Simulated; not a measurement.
**CaIrSi$_{3}$: geometry relaxation (part 2 of 2)**

The same run, continued: CaIrSi$_{3}$ (5 atoms in the cell); DFT PBEsol, scalar-relativistic, plane waves, PAW, no spin polarisation; cutoff 420 eV, 12×12×12 k-mesh, Gaussian smearing of 0.1 eV. The structure derives from a Materials Project entry.

Geometry of the input (Å; fractional positions):
```
-2.0945  2.0945  4.9433
2.0945  -2.0945  4.9433
2.0945  2.0945  -4.9433
Ca 1.0000  1.0000  0.0000
Si 0.4090  0.4090  0.0000
Si 0.2590  0.7590  0.5000
Si 0.7590  0.2590  0.5000
Ir 0.6471  0.6471  0.0000
```

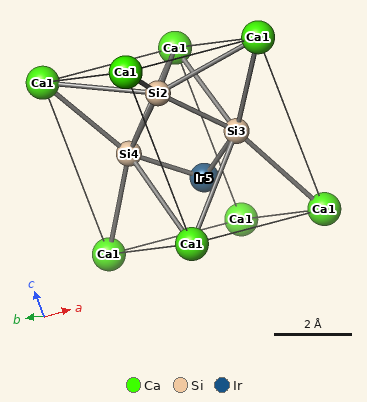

Fig. 1: The geometry at step 2 of the log (ball-and-stick view of the reduced cell, seen at an oblique angle; atoms are numbered from 1 in the order of the input).

**Output, continued**
```
SCF iter   1: F=—  HF=-15460.677804 eV  |F-HF|=—  |Δ(HF+E_count)|=         —  Δρ=1.34e-4  dr2=3.89e-5  ethr=8.78e-8  ⟨swp⟩=2.0  Hψ=21895  notcnv=0
preconditioner: auto → Kerker (q_TF=auto, 2.394 Å⁻¹)  [metal: Δε(μ)=0.005 eV  Ē_g=10.793 eV  σ=0.100 eV  W_gap=0.03  n_scr=14 (ndim 8)  ℏωp=21.6 eV  f_vac=0.000  D(μ)=1.82/eV (n_scr^D=10)]
SCF iter   2: F=—  HF=-15460.677795 eV  |F-HF|=—  |Δ(HF+E_count)|=   8.74e-6  Δρ=7.62e-5  dr2=1.58e-5  ethr=8.78e-8  ⟨swp⟩=1.1  Hψ=4268  notcnv=0
SCF iter   3: F=—  HF=-15460.677791 eV  |F-HF|=—  |Δ(HF+E_count)|=   4.15e-6  Δρ=4.71e-5  dr2=3.51e-6  ethr=4.06e-8  ⟨swp⟩=2.1  Hψ=5597  notcnv=0
SCF iter   4: F=—  HF=-15460.677790 eV  |F-HF|=—  |Δ(HF+E_count)|=   7.65e-7  Δρ=1.18e-5  dr2=2.15e-7  ethr=8.99e-9  ⟨swp⟩=2.0  Hψ=5397  notcnv=0
SCF iter   5: F=-15460.677790 eV  HF=-15460.677790 eV  |F-HF|=3.45e-9  |Δ(HF+E_count)|=   4.13e-8  Δρ=4.09e-6  dr2=1.35e-8  ethr=2.12e-10  ⟨swp⟩=7.6  Hψ=22130  notcnv=0
SCF 3 converged in 5 iterations: F = -15460.677790 eV  dr2 = 1.35e-8
relax step   3: F+E_penalty+E_count = -15460.67778981 eV  Δ(F+E_penalty+E_count) = -4.420e-5 eV  max|allowed force component| = 5.375e-3 eV/Å  Δτ_max = 0.0018 Å  P = -0.006 GPa  Ω = 85.486 Å³  energy of the carried Pulay correction = +2.305e-4 eV  (5 SCF iters, dr2 threshold 8.26e-8 eV, accepted)
Crystal: 5 atoms, lattice volume = 85.482 Å³
iter 1 solved again at ethr=2.03e-8 eV; its pass at ethr=3.10e-3 eV (dr2=7.93e-6 eV) is discarded
SCF iter   1: F=—  HF=-15460.677799 eV  |F-HF|=—  |Δ(HF+E_count)|=         —  Δρ=6.02e-5  dr2=9.06e-6  ethr=2.03e-8  ⟨swp⟩=2.1  Hψ=20174  notcnv=0
preconditioner: auto → Kerker (q_TF=auto, 2.394 Å⁻¹)  [metal: Δε(μ)=0.004 eV  Ē_g=10.793 eV  σ=0.100 eV  W_gap=0.02  n_scr=14 (ndim 8)  ℏωp=21.6 eV  f_vac=0.000  D(μ)=1.82/eV (n_scr^D=10)]
SCF iter   2: F=—  HF=-15460.677794 eV  |F-HF|=—  |Δ(HF+E_count)|=   5.26e-6  Δρ=3.51e-5  dr2=3.23e-6  ethr=2.03e-8  ⟨swp⟩=1.2  Hψ=4422  notcnv=0
SCF iter   3: F=—  HF=-15460.677794 eV  |F-HF|=—  |Δ(HF+E_count)|=   3.09e-7  Δρ=1.76e-5  dr2=6.88e-7  ethr=8.29e-9  ⟨swp⟩=2.1  Hψ=6352  notcnv=0
SCF iter   4: F=—  HF=-15460.677794 eV  |F-HF|=—  |Δ(HF+E_count)|=   1.36e-7  Δρ=5.19e-6  dr2=2.77e-8  ethr=1.77e-9  ⟨swp⟩=2.0  Hψ=5213  notcnv=0
SCF iter   5: F=—  HF=-15460.677794 eV  |F-HF|=—  |Δ(HF+E_count)|=   1.49e-9  Δρ=1.64e-6  dr2=2.21e-9  ethr=7.10e-11  ⟨swp⟩=2.7  Hψ=6495  notcnv=0
SCF iter   6: F=-15460.677794 eV  HF=-15460.677794 eV  |F-HF|=7.28e-12  |Δ(HF+E_count)|=  2.49e-10  Δρ=2.03e-7  dr2=3.30e-11  ethr=4.63e-12  ⟨swp⟩=6.0  Hψ=18399  notcnv=0
SCF 4 converged in 6 iterations: F = -15460.677794 eV  dr2 = 3.30e-11
relax step   4: F+E_penalty+E_count = -15460.67779400 eV  Δ(F+E_penalty+E_count) = -4.188e-6 eV  max|allowed force component| = 1.188e-3 eV/Å  Δτ_max = 0.0009 Å  P = -0.002 GPa  Ω = 85.482 Å³  energy of the carried Pulay correction = +2.313e-4 eV  (6 SCF iters, accepted)
Initial wavefunctions: pseudopotential atomic-orbital guess (no wavefunctions were taken with the density)
iter 1 solved again at ethr=5.11e-7 eV; its pass at ethr=3.10e-3 eV (dr2=1.99e-4 eV) is discarded
SCF iter   1: F=—  HF=-15460.677570 eV  |F-HF|=—  |Δ(HF+E_count)|=         —  Δρ=1.97e-5  dr2=5.17e-8  ethr=5.11e-7  ⟨swp⟩=3.0  Hψ=31333  notcnv=0
eigensolver tolerance schedule: the retry pair's looser diagonalisation over-reported the residual by 3857.43 of it (diagonalisation noise at 1.75 of the residual, at the tolerance the schedule requests for it); recorded, not acted on — ethr = c·dr2/N_el stays at c = 1.0e-1
preconditioner: auto → Kerker (q_TF=auto, 2.394 Å⁻¹)  [metal: Δε(μ)=0.003 eV  Ē_g=10.793 eV  σ=0.100 eV  W_gap=0.02  n_scr=14 (ndim 8)  ℏωp=21.6 eV  f_vac=0.000  D(μ)=1.82/eV (n_scr^D=10)]
SCF iter   2: F=—  HF=-15460.677570 eV  |F-HF|=—  |Δ(HF+E_count)|=   3.48e-7  Δρ=1.01e-5  dr2=1.26e-8  ethr=1.32e-10  ⟨swp⟩=2.3  Hψ=7389  notcnv=0
SCF iter   3: F=—  HF=-15460.677570 eV  |F-HF|=—  |Δ(HF+E_count)|=   6.48e-9  Δρ=1.02e-6  dr2=9.13e-10  ethr=3.24e-11  ⟨swp⟩=2.9  Hψ=7182  notcnv=0
SCF iter   4: F=-15460.677570 eV  HF=-15460.677570 eV  |F-HF|=1.82e-12  |Δ(HF+E_count)|=  5.82e-11  Δρ=2.43e-7  dr2=2.13e-11  ethr=1.00e-12  ⟨swp⟩=5.3  Hψ=21154  notcnv=0
SCF 5 converged in 4 iterations: F = -15460.677570 eV  dr2 = 2.13e-11
relax step   5: F+E_penalty+E_count = -15460.67757032 eV  Δ(F+E_penalty+E_count) = +2.237e-4 eV  max|allowed force component| = 1.231e-3 eV/Å  Δτ_max = 0.0000 Å  P = -0.004 GPa  Ω = 85.482 Å³  stress off target by 4.18e-3 GPa  SCF on the basis re-selected at this cell (its energy is not comparable with the rows above)  (4 SCF iters)
basis re-selected at this cell: Δ(F+E_penalty+E_count) = +2.237e-4 eV, ΔP = -0.001 GPa vs the last step (what re-selecting the basis moved, of the pressure what is left beyond the Pulay correction that the steps carried, after the strain that the cell walked since its last selection, with what the two solves' SCF thresholds leave and, on support functions, any second-order correction that the steps lacked; it is no measure of the basis error at this ecutwfc). This SCF's stress stands 4.18e-3 GPa from its target on what of the cell is left free (relax.cell.stress_tol is 5.00e-2 GPa) and its largest allowed force component is 1.23e-3 eV/Å (relax.f_tol is 5.00e-3 eV/Å): within both
SCF converged after 4 iterations
Free energy (F): -15460.677570 eV
Harris-Foulkes:  -15460.677570 eV  (|F-HF|=1.82e-12)
Internal energy: -15460.668450 eV  (E = F + TS)
E sigma→0 (E₀):  -15460.673010 eV
Entropy (-TS):   -0.009120 eV (-1.824 meV/atom)
Fermi energy:    11.665153 eV
--- Per-component energies (eV) ---
  E_band       = -334.072187
  E_kinetic    = 1029.714301
  E_local      = -2919.430651  (includes V_loc(G=0)·N_el)
  E_nonlocal   = 217.112735
  E_hartree    = 1130.925873
  E_xc         = -570.868936
  E_vxc        = -616.425916  (∫ρ·V_xc dr)
  E_paw        = -11422.087822  (= ΣΔE_a)
  E_vpaw       = -306.894661  (= ΣTr[D̂ρ^β])
  E_aug_tail   = 0.000079  (compensation charges beyond the density's cutoff)
  E_ewald      = -2926.512789
  E_core_change = 0.478761  (= ΣΔE_core)
  E_smearing   = -0.009120  (= −TS)
  E_closure    = -0.000000  (closes the sum)
  Σ components = -15460.677570   (vs F -15460.677570, Δ=0.00e0)
--- Forces (eV/Å), atoms counted from 1 ---
  atom   1  Ca     0.00000000    -0.00000000    -0.00009093
  atom   2  Si     0.00000000    -0.00000000    -0.00123106
  atom   3  Si    -0.00000000     0.00000000     0.00080541
  atom   4  Si     0.00000000    -0.00000000     0.00080541
  atom   5  Ir    -0.00000000     0.00000000    -0.00028772
  max |Σ_I F_I| component: 1.10e-6 eV/Å
--- Stress (GPa, compression-positive) ---
       -0.003439       0.000000       0.000000
        0.000000      -0.003439      -0.000000
        0.000000      -0.000000      -0.004179
  P = ⅓ Tr σ = -0.0037 GPa (-0.037 kbar)
--- Band table (eV; the first three rows and the last of 163) ---
  k-point 0: bands = ["-80.3557", "-37.3032", "-37.2673", "-37.2673", "-28.4744", "-9.6766", "-9.5929", "-9.5929", "-0.3747", "4.9804", "5.2878", "6.5359", "6.5359", "7.4619", "8.8561", "9.0712", "9.2872", "10.4974", "10.4974", "12.2976", "12.2976", "12.5415", "14.7716", "15.7105", "16.1764"]
  k-point 1: bands = ["-80.3557", "-37.3031", "-37.2675", "-37.2675", "-28.4740", "-9.6756", "-9.5975", "-9.5962", "-0.2575", "5.0118", "5.0411", "6.3586", "6.6399", "7.6381", "8.6878", "8.9599", "9.4179", "10.6147", "10.6757", "11.7237", "12.0883", "12.9196", "15.0082", "15.4691", "16.1004"]
  k-point 2: bands = ["-80.3557", "-37.3030", "-37.2681", "-37.2680", "-28.4731", "-9.6729", "-9.6092", "-9.6055", "0.0859", "4.5382", "5.0524", "6.0885", "6.8482", "7.8723", "8.2689", "8.8367", "9.5808", "10.3870", "10.9182", "11.1314", "12.0396", "13.7818", "14.7676", "15.5236", "16.1791"]
  k-point 162: bands = ["-80.3557", "-37.3033", "-37.2673", "-37.2673", "-28.4742", "-9.6907", "-9.5933", "-9.5933", "0.2265", "3.2951", "5.0796", "6.9207", "6.9207", "6.9999", "8.9144", "9.2017", "9.2017", "10.1595", "11.3550", "13.6731", "13.6731", "14.2739", "14.4144", "15.2860", "15.7549"]
--- Relaxed structure (4 steps of the walk, 4 accepted, 1 SCFs on fresh bases) ---
  F+E_penalty+E_count = -15460.67757032 eV   max|allowed force component| = 1.231e-3 eV/Å   (the final SCF, on the basis selected at the relaxed cell)
  cell:  # Å, volume = 85.4818 Å³
    - [-2.0847126555126483, 2.0847126555126483, 4.917238981672346]
    - [2.0847126555126483, -2.0847126555126483, 4.917238981672346]
    - [2.0847126555126483, 2.0847126555126483, -4.917238981672346]
  atoms:
    - { symbol: Ca, position: [0.9995878882982796, 0.9995878882982796, -8.199658592625466e-34] }
    - { symbol: Si, position: [0.40909233880500834, 0.40909233880500834, -8.630662443848485e-34] }
    - { symbol: Si, position: [0.25930860933647354, 0.7593086093364735, 0.49999999999999994] }
    - { symbol: Si, position: [0.7593086093364735, 0.25930860933647354, 0.49999999999999994] }
    - { symbol: Ir, position: [0.646832564223765, 0.646832564223765, -2.079553578240438e-34] }
```

**Trajectory as extended XYZ (Å, eV, eV/Å), 5 frames, from step=1 to step=5**
```
5
Lattice="-2.0945 2.0945 4.9433 2.0945 -2.0945 4.9433 2.0945 2.0945 -4.9433" Properties=species:S:1:pos:R:3:forces:R:3 step=1 energy=-15460.67033 pressure_GPa=-1.77
Ca    0.0000    0.0000    9.8863    0.0000   0.0000  -0.0241
Si    0.0000    0.0000    4.0431    0.0000   0.0000   0.0719
Si    2.0945    0.0000    2.5610    0.0000   0.0000  -0.0109
Si    0.0000    2.0945    2.5610    0.0000   0.0000  -0.0109
Ir    0.0000    0.0000    6.3978    0.0000   0.0000  -0.0261
5
Lattice="-2.0838 2.0838 4.9152 2.0838 -2.0838 4.9152 2.0838 2.0838 -4.9152" Properties=species:S:1:pos:R:3:forces:R:3 step=2 energy=-15460.67775 pressure_GPa=0.17
Ca    0.0000    0.0000    9.8272    0.0000   0.0000  -0.0070
Si    0.0000    0.0000    4.0219    0.0000   0.0000  -0.0132
Si    2.0838    0.0000    2.5486    0.0000   0.0000   0.0123
Si    0.0000    2.0838    2.5486    0.0000   0.0000   0.0123
Ir    0.0000    0.0000    6.3584    0.0000   0.0000  -0.0046
5
Lattice="-2.0848 2.0848 4.9170 2.0848 -2.0848 4.9170 2.0848 2.0848 -4.9170" Properties=species:S:1:pos:R:3:forces:R:3 step=3 energy=-15460.67779 pressure_GPa=-0.01
Ca    0.0000    0.0000    9.8290    0.0000   0.0000   0.0054
Si    0.0000    0.0000    4.0232    0.0000   0.0000  -0.0016
Si    2.0848    0.0000    2.5502    0.0000   0.0000  -0.0012
Si    0.0000    2.0848    2.5502    0.0000   0.0000  -0.0012
Ir    0.0000    0.0000    6.3612    0.0000   0.0000  -0.0013
5
Lattice="-2.0847 2.0847 4.9172 2.0847 -2.0847 4.9172 2.0847 2.0847 -4.9172" Properties=species:S:1:pos:R:3:forces:R:3 step=4 energy=-15460.67779 pressure_GPa=-0.00
Ca    0.0000    0.0000    9.8304    0.0000   0.0000  -0.0001
Si    0.0000    0.0000    4.0232    0.0000   0.0000  -0.0012
Si    2.0847    0.0000    2.5502    0.0000   0.0000   0.0008
Si    0.0000    2.0847    2.5502    0.0000   0.0000   0.0008
Ir    0.0000    0.0000    6.3613    0.0000   0.0000  -0.0003
5
Lattice="-2.0847 2.0847 4.9172 2.0847 -2.0847 4.9172 2.0847 2.0847 -4.9172" Properties=species:S:1:pos:R:3:forces:R:3 step=5 energy=-15460.67757 pressure_GPa=-0.00
Ca    0.0000    0.0000    9.8304    0.0000   0.0000  -0.0001
Si    0.0000    0.0000    4.0232    0.0000   0.0000  -0.0012
Si    2.0847    0.0000    2.5502    0.0000   0.0000   0.0008
Si    0.0000    2.0847    2.5502    0.0000   0.0000   0.0008
Ir    0.0000    0.0000    6.3613    0.0000   0.0000  -0.0003
```

**Summary**

```tsv
quantity	value
outcome	converged
space group (tolerance 0.01 Å)	I4mm (107)
electrons treated	39
free energy	−15460.6776 eV
Fermi energy	11.665 eV
gap on the k-point mesh	none (metallic)
pressure	0.00 GPa
final volume	85.48 Å³
largest force (length of the vector) at the end	0.001 eV/Å
final cell	a = 5.733 Å, b = 5.733 Å, c = 5.733 Å, α = 137.36°, β = 137.36°, γ = 61.89°
hardware	2 threads of AMD EPYC (Zen 3), 189 GiB of memory available, shared host
wall time	5.1 min (CPU time 7.7 min)
peak memory	0.62 GiB
```

Spin–orbit coupling is left out, which matters for Ir.
